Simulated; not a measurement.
# Band-structure calculation, with input and output: AlNi

- system: AlNi (Pm-3m, 2 atoms in the cell)
- method: DFT PBE, scalar-relativistic, plane waves, PAW, no spin polarisation

The structure derives from an entry of the Crystallography Open Database. Figures and captions count atoms from 1; the log counts them from 0 in places.

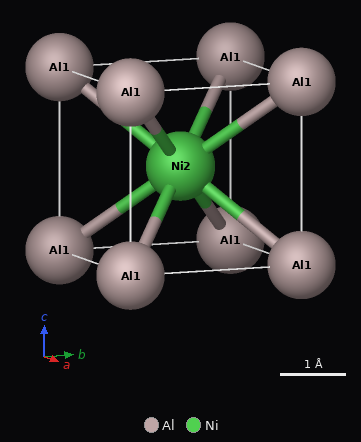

**Figure 1.** The structure as given in the input (ball-and-stick view of the cell of the calculation, seen slightly off an axis; atoms are numbered from 1 in the order of the input). Near neighbours in the crystal (not all of them lie inside the picture): Al has 8 Ni at 2.51 Å; Ni has 8 Al at 2.51 Å.

Results in brief:

| quantity | value |
| --- | --- |
| outcome | converged |
| space group (tolerance 0.01 Å) | Pm-3m (221) |
| electrons treated | 21 |
| free energy | −6378.5315 eV |
| Fermi energy | 13.743 eV |
| gap on the k-point mesh | none (metallic) |
| pressure | 0.02 GPa |
| largest force (length of the vector) | under 0.001 eV/Å |
| hardware | 1 thread of Intel Xeon @ 2.90GHz (Ice Lake), 64 GiB of memory available, shared host |
| wall time | 23 s |
| peak memory | 0.39 GiB |

The run has no spin polarisation, so a magnetic state may lie lower.

Input:
```yaml
crystal:
  lattice:
    - [2.8930835339, 0.0, 0.0]
    - [0.0, 2.8930835339, 0.0]
    - [0.0, 0.0, 2.8930835339]
  atoms:
    - { symbol: Al, position: [0.0, 0.0, 0.0] }
    - { symbol: Ni, position: [0.5, 0.5, 0.5] }
basis:
  ecutwfc: 420
kpoints:
  mp_grid: { grid: [14, 14, 14] }
  band_path:
    path:
      - [[0.0, 0.0, 0.0], [0.0, 0.5, 0.0], [0.5, 0.5, 0.0], [0.0, 0.0, 0.0], [0.5, 0.5, 0.5], [0.0, 0.5, 0.0]]
      - [[0.5, 0.5, 0.5], [0.5, 0.5, 0.0]]
    npoints: 14
hamiltonian:
  xc: pbe
scf:
  occupations: { method: gaussian, width: 0.1 }
  n_extra_bands: 6
output:
  forces: true
  stress: true
  eigenvalues: true
  populations: true
  dos: { projected: true, de: 0.02, nscf_kmesh: { grid: [21, 21, 21] } }
  bader: true
  write_density: true
  write_potential: true
  elf: true
  volumetric_format: npy
```

Launched with:
```bash
dft run input.yaml --threads 1 --pin off --max-ram 2560MiB --backend cpu --events-out ev --progress --plain --runs-dir out
```

The program's output:
```
scf.n_extra_bands = 6 over 11 filled bands (N_el = 21.0): the run solves 17 bands
Engine: dft, x86_64-unknown-linux-gnu
Pseudopotentials: kind: paw
Pseudopotential: Al, paw, valence charge 3, recommended cutoff 420 eV (normal), Al.paw
Pseudopotential: Ni, paw, valence charge 18, recommended cutoff 420 eV (normal), Ni.paw
Functional definition: PBE
  parameter kappa = 0.804
  parameter beta = 0.06672455060314922
  exchange = pbe_x(kappa = kappa, mu = beta*pi^2/3)
  correlation = pbe_c(beta = beta)
Crystal: 2 atoms, lattice volume = 24.215 Å³
Basis set: ecut = 420 eV, 461 PW (Γ), exchange–correlation on 40×40×40 points (8 copies of the dense FFT grid, shifted against one another)
Bands: 17, of which v1, the nominal top of the filled ones, is band 11 counted from 1 (10 counted from 0)
Symmetry: 48 space group operations
Space group: Pm-3m (ITA 221), of the structure as read, at distance tolerance 2.9e-5 Å
k-points: 120 of 2744
Non-local potential: Al, projectors of the file, l = 0: 2, l = 1: 2, l = 2: 1
Non-local potential: Ni, projectors of the file, l = 0: 3, l = 1: 2, l = 2: 3, l = 3: 1
PAW form: soft (Blöchl's): semilocal exchange-correlation on the pseudo side does not see the compensation charge
PAW one-centre angular grid: Al, 110 points (default); XC on 64 Gauss nodes
PAW one-centre angular grid: Ni, 590 points (default); XC on 64 Gauss nodes
Initial density: superposition of atomic densities (neutral atoms: chi_scale 0, normalization atom), corrected by the library's trained network
Initial wavefunctions: pseudopotential atomic-orbital guess
Functional: x = pbe(κ = 0.804, μ = 0.2195149727645171), c = pbe(β = 0.06672455060314922)
SCF iter   1: F=—  HF=-6378.531322 eV  |F-HF|=—  |Δ(HF+E_count)|=         —  Δρ=1.63e-3  dr2=3.72e-4  ethr=1.77e-3  ⟨swp⟩=5.0  Hψ=9224  notcnv=0  defer=10
preconditioner: auto → none  [metal: Δε(μ)=0.043 eV  Ē_g=11.810 eV  σ=0.100 eV  W_gap=0.24  n_scr=6 (ndim 8)  ℏωp=27.2 eV  f_vac=0.000  D(μ)=1.04/eV (n_scr^D=6)  sad-step TF]
SCF iter   2: F=—  HF=-6378.531387 eV  |F-HF|=—  |Δ(HF+E_count)|=   6.52e-5  Δρ=9.51e-4  dr2=1.54e-4  ethr=1.77e-6  ⟨swp⟩=2.1  Hψ=4106  notcnv=0  defer=16
SCF iter   3: F=—  HF=-6378.531402 eV  |F-HF|=—  |Δ(HF+E_count)|=   1.43e-5  Δρ=4.74e-5  dr2=3.47e-7  ethr=7.32e-7  ⟨swp⟩=1.0  Hψ=1872  notcnv=0  defer=16
SCF iter   4: F=—  HF=-6378.531463 eV  |F-HF|=—  |Δ(HF+E_count)|=   6.15e-5  Δρ=1.20e-5  dr2=1.32e-8  ethr=1.65e-9  ⟨swp⟩=2.0  Hψ=2664  notcnv=0  defer=16
iter 5 did not close the SCF: its close was put off for the readings that it lacked (scf_convergence_deferred on its scf_iter line)
SCF iter   5: F=-6378.531463 eV  HF=-6378.531463 eV  |F-HF|=1.37e-10  |Δ(HF+E_count)|=   8.01e-9  Δρ=1.39e-6  dr2=1.56e-10  ethr=6.29e-11  ⟨swp⟩=2.0  Hψ=2299  notcnv=0  defer=16
SCF iter   6: F=-6378.531463 eV  HF=-6378.531463 eV  |F-HF|=4.55e-12  |Δ(HF+E_count)|=  1.33e-10  Δρ=1.59e-7  dr2=5.36e-12  ethr=1.00e-12  ⟨swp⟩=7.2  Hψ=10114  notcnv=0
SCF 1 converged in 6 iterations: F = -6378.531463 eV  dr2 = 5.36e-12
  greatest PAW one-centre occupation: 1.001 electrons in one spin orbital (limit 2), on the Ni atom at site 1 (counted from 0), in its partial waves of l = 1
NSCF: frozen V_eff on 86 k-points
NSCF: frozen V_eff on 286 k-points
SCF converged after 6 iterations
Free energy (F): -6378.531463 eV
Harris-Foulkes:  -6378.531463 eV  (|F-HF|=4.55e-12)
Internal energy: -6378.526295 eV  (E = F + TS)
E sigma→0 (E₀):  -6378.528879 eV
Entropy (-TS):   -0.005168 eV (-2.584 meV/atom)
Fermi energy:    13.743431 eV
--- Per-component energies (eV) ---
  E_band       = -339.964312
  E_kinetic    = 310.575687
  E_local      = -4464.265985  (includes V_loc(G=0)·N_el)
  E_nonlocal   = 647.759968
  E_hartree    = 1920.723636
  E_xc         = -126.072763
  E_vxc        = -140.357427  (∫ρ·V_xc dr)
  E_paw        = -2100.398864  (= ΣΔE_a)
  E_vpaw       = -535.124479  (= ΣTr[D̂ρ^β])
  E_aug_tail   = 0.000486  (compensation charges beyond the density's cutoff)
  E_ewald      = -2566.848461
  E_smearing   = -0.005168  (= −TS)
  E_closure    = -0.000000  (closes the sum)
  Σ components = -6378.531463   (vs F -6378.531463, Δ=0.00e0)
--- Forces (eV/Å), atoms counted from 1 ---
  atom   1  Al    -0.00000000     0.00000000     0.00000000
  atom   2  Ni     0.00000000    -0.00000000     0.00000000
  max |Σ_I F_I| component: 4.10e-29 eV/Å
--- Stress (GPa, compression-positive) ---
        0.020653       0.000000       0.000000
        0.000000       0.020653       0.000000
        0.000000       0.000000       0.020653
  P = ⅓ Tr σ = 0.0207 GPa (0.207 kbar)
--- Band table (eV; the first three rows and the last of 120) ---
  k-point 0: bands = ["-89.5104", "-49.9123", "-49.9123", "-49.9123", "2.6995", "10.5965", "10.5965", "12.2659", "12.2659", "12.2659", "19.1972", "19.1972", "19.1972", "21.8166", "21.8166", "27.2556", "34.2823"]
  k-point 1: bands = ["-89.5103", "-49.9133", "-49.9122", "-49.9122", "2.7927", "10.5889", "10.6184", "12.2253", "12.2253", "12.2702", "18.2304", "19.3204", "19.3204", "21.8224", "22.6826", "27.5888", "33.2897"]
  k-point 2: bands = ["-89.5101", "-49.9163", "-49.9120", "-49.9120", "3.0709", "10.5415", "10.6805", "12.1157", "12.1157", "12.2823", "16.6472", "19.6784", "19.6784", "21.8392", "23.9137", "28.6527", "31.6121"]
  k-point 119: bands = ["-89.5065", "-49.9300", "-49.9300", "-49.9300", "9.7279", "9.7279", "9.7279", "12.8174", "12.8174", "15.7434", "15.7434", "15.7434", "17.3452", "18.1745", "18.1745", "18.1745", "21.2960"]
--- Löwdin populations: 2 sites ---
  site symbol       q [e]
     0     Al      3.3017
     1     Ni     17.5173
  spilling = 0.008618 (of n_electrons = 21.000000)
--- Bader charges: 2 sites ---
  site symbol  charge [e]  shift [e]
     0     Al      1.6670     0.0002
     1     Ni     -1.6670     0.0002
  estimated error of the sums over rays = 3.6e-4 e
```

File bader_charges.tsv:
```
# site	symbol	x_ang	y_ang	z_ang	partial_charge_e	electrons	volume_ang3	relative_density_drop	shared_charge_e	partial_wave_shift_e
# quadrature_error_electrons = 3.6e-4
0	Al	0.0000	0.0000	0.0000	1.66702	11.33298	6.71	-	1.66702	0.00015
1	Ni	1.4465	1.4465	1.4465	-1.66702	29.66702	17.50	-	-1.66702	0.00015
```

File populations.tsv:
```
# site	symbol	l	j	q
# orbitals = lowdin
# n_electrons = 21.000000
# spilling = 0.008618
0	Al	0_3S	-	0.902306
0	Al	1_3P	-	2.399444
1	Ni	0_3S	-	1.981364
1	Ni	0_4S	-	0.522397
1	Ni	1_3P	-	5.992934
1	Ni	2_3D	-	9.020567
```

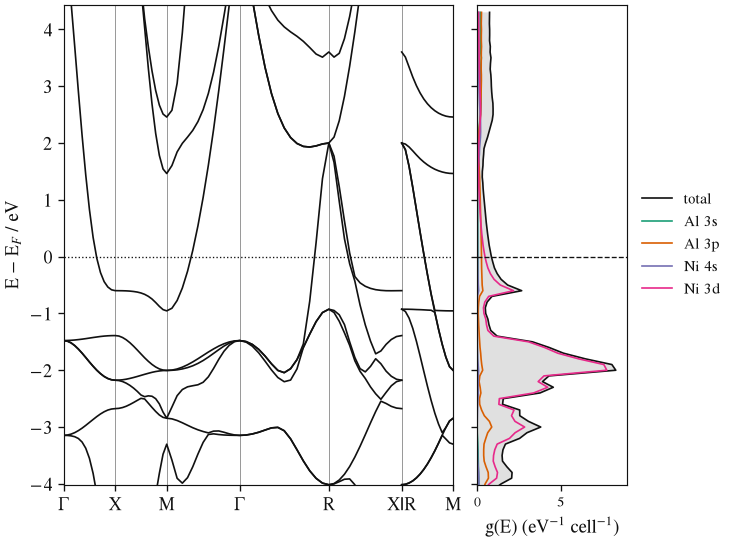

**Figure 2.** Band structure along Γ–X–M–Γ–R–X|R–M and density of states (projected on Löwdin-orthogonalised atomic shells), with energies from the Fermi level. Bands cross the Fermi level: a metal at this level of theory.

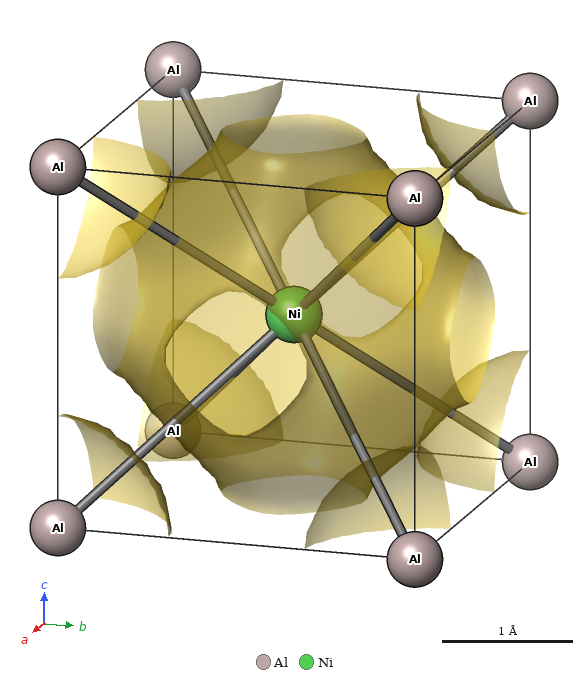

**Figure 3.** Isosurface of the ELF at 0.4 (yellow), seen slightly off an axis. Only the valence region is drawn (cores and ρ < 0.01 e/Å³ removed). Sticks mark near contacts. The outline is the cell set on symmetry axes. The ELF exceeds this value in one network that runs through the whole crystal, counted in one cell of 2 atoms.  Values along some short contacts: Al–Ni (2.51 Å): the ELF is about 0.40 at the midpoint; no localised pair between them. The plotted fields are those of the smooth pseudo-waves, so they aren't physical inside the PAW spheres.

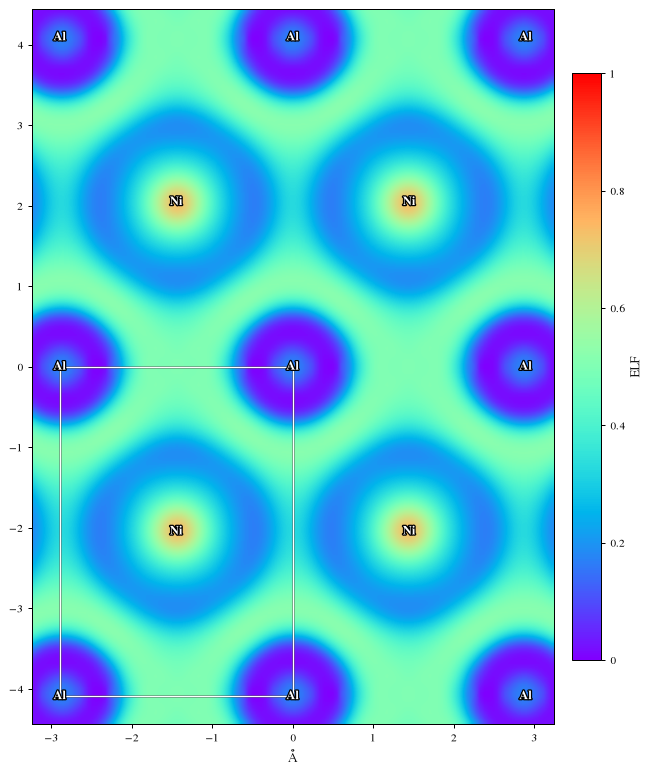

**Figure 4.** ELF on the (11̄0) plane of the conventional cell. The plane passes through Al and Ni nuclei. Al–Ni (2.51 Å): the ELF is about 0.40 at the midpoint (no localised pair between them). The strong features right at Ni lie inside the PAW spheres (semicore, d or f shells) and say nothing about bonding.

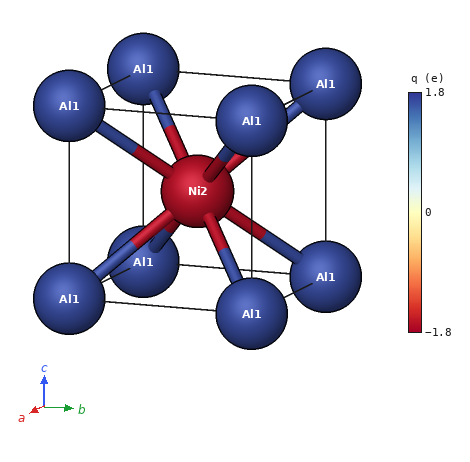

**Figure 5.** Bader charges, as the colour of each atom (ball-and-stick view of the cell of the calculation, seen slightly off an axis; atoms are numbered from 1 in the order of the input). By element: Al +1.67 and Ni −1.67 e.
